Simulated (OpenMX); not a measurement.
## Energy of LuH2 along an even scaling of the cell

System: LuH2 (3 atoms in the cell).
Method: Kohn-Sham DFT of a periodic cell, PBE, OpenMX 2013 PBE set, no spin polarisation (OpenMX 3.8.5).

The 7 runs differ only in the geometry, by an even scaling of the cell at fixed fractional positions. The structure derives from an entry of the Crystallography Open Database.

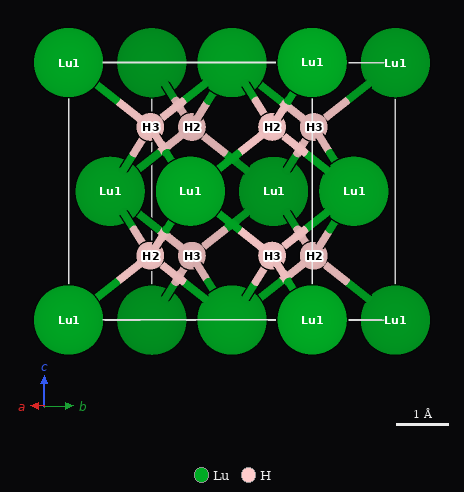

Figure 1. The structure of run 4 (ball-and-stick view of the cell 4 times as large as that of the calculation, set on its symmetry axes, seen at an oblique angle; atoms are numbered from 1 in the order of the input). An atom can appear more than once, as a periodic image.

**Input of run 4**
```
System.CurrrentDirectory             ./
System.Name                          LuH2
DATA.PATH                            ./DFT_DATA13
level.of.stdout                      1
level.of.fileout                     0
Species.Number                       2
<Definition.of.Atomic.Species
  Lu  Lu8.0-s3p2d2f1         Lu_PBE13
  H   H6.0-s2p1              H_PBE13
Definition.of.Atomic.Species>

Atoms.Number                         3
Atoms.SpeciesAndCoordinates.Unit     FRAC
<Atoms.SpeciesAndCoordinates
    1  Lu    0.0000000000    0.0000000000    0.0000000000   5.500  5.500
    2  H     0.7500000000    0.7500000000    0.7500000000   0.500  0.500
    3  H     0.2500000000    0.2500000000    0.2500000000   0.500  0.500
Atoms.SpeciesAndCoordinates>

Atoms.UnitVectors.Unit               Ang
<Atoms.UnitVectors
     0.0000000000    2.5165000000    2.5165000000
     2.5165000000    0.0000000000    2.5165000000
     2.5165000000    2.5165000000    0.0000000000
Atoms.UnitVectors>

scf.XcType                           GGA-PBE
scf.SpinPolarization                 off
scf.ElectronicTemperature            580.226
scf.energycutoff                     300.0
scf.maxIter                          100
scf.EigenvalueSolver                 band
scf.Kgrid                            9 9 9
scf.Mixing.Type                      rmm-diisk
scf.Init.Mixing.Weight               0.05
scf.Min.Mixing.Weight                0.001
scf.Max.Mixing.Weight                0.3
scf.Mixing.History                   25
scf.Mixing.StartPulay                8
scf.criterion                        1.0e-8
scf.stress.tensor                    on
MD.Type                              nomd
```

Command:
```bash
openmx LuH2.dat -nt 1 > LuH2.std
```

Lattice vectors (Å) and fractional positions of run 4:
```
   0.000000    2.516500    2.516500
   2.516500    0.000000    2.516500
   2.516500    2.516500    0.000000
Lu  0.000000  0.000000  0.000000
H   0.750000  0.750000  0.750000
H   0.250000  0.250000  0.250000
```

Run 2 has the same physical settings and fractional positions; its lattice vectors (Å) are:
```
   0.000000    2.482489    2.482489
   2.482489    0.000000    2.482489
   2.482489    2.482489    0.000000
```

**Results, with one run withheld**

| run | volume per atom (Å³) | free energy per atom, from the lowest run given (meV) |
| --- | --- | --- |
| 1 | 9.987 | 18.19 |
| 2 | 10.199 | ? |
| 3 | 10.412 | 3.89 |
| 4 | 10.624 | 0.72 |
| 5 | 10.837 | 0.00 |
| 6 | 11.049 | 1.53 |
| 7 | 11.262 | 5.04 |

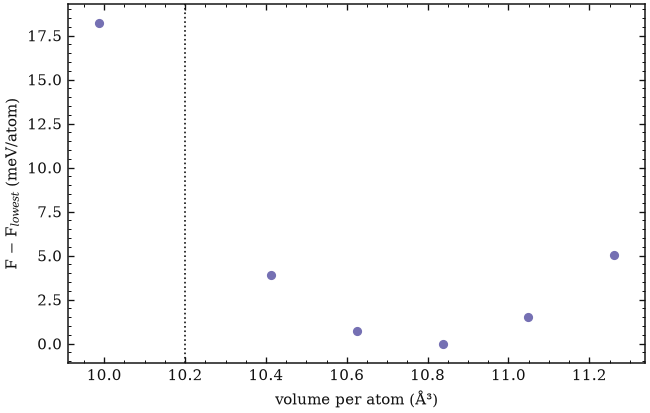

Figure 2. Free energy per atom of the runs given; the dotted line marks run 2.

What should run 2 give?

A cubic polynomial in V^(−2/3) (the Birch–Murnaghan form), fitted to the 6 runs given, misses them by at most 0.03 meV per atom. With x = V^(−2/3) − 0.20618 Å⁻², it reads F = 0.31505 + 460.26 x + 1.5466e+05 x² − 3.3781e+05 x³ (meV per atom). At run 2 it gives 9.63 meV per atom, and the run itself gives 9.61. The fit has its minimum at 10.798 Å³ per atom, where V d²F/dV² gives 86.3 GPa: the bulk modulus at this level, since symmetry fixes the shape and the positions.

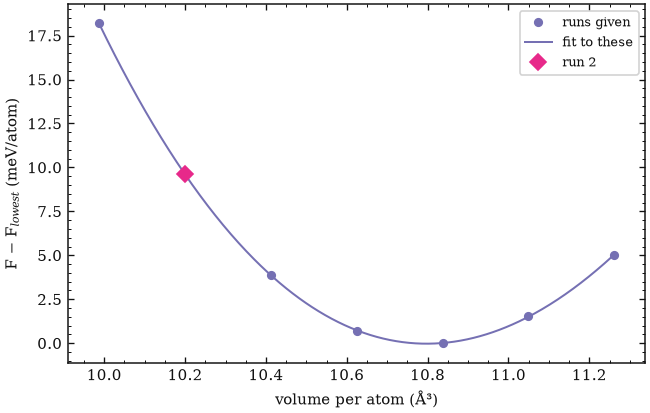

Figure 3. The fit and the withheld run.

**Some lines of the output (run 2)**
```
[...]
  Cell_Volume =    206.485015300313 (Bohr^3)
        Total energy (Hartree) at MD = 1
   kloop=0
   kloop=1
   kloop=364
```

Notes: With a small basis of atomic orbitals these values can differ much from converged plane-wave results.

Run times: 7 timed runs behind this (PBE single point; inputs of 3 atoms) took 2.7 to 4.4 min of wall time each (median 3.2 min), on one thread of Intel Xeon Platinum 8488C (Sapphire Rapids). The hosts were shared with other jobs.
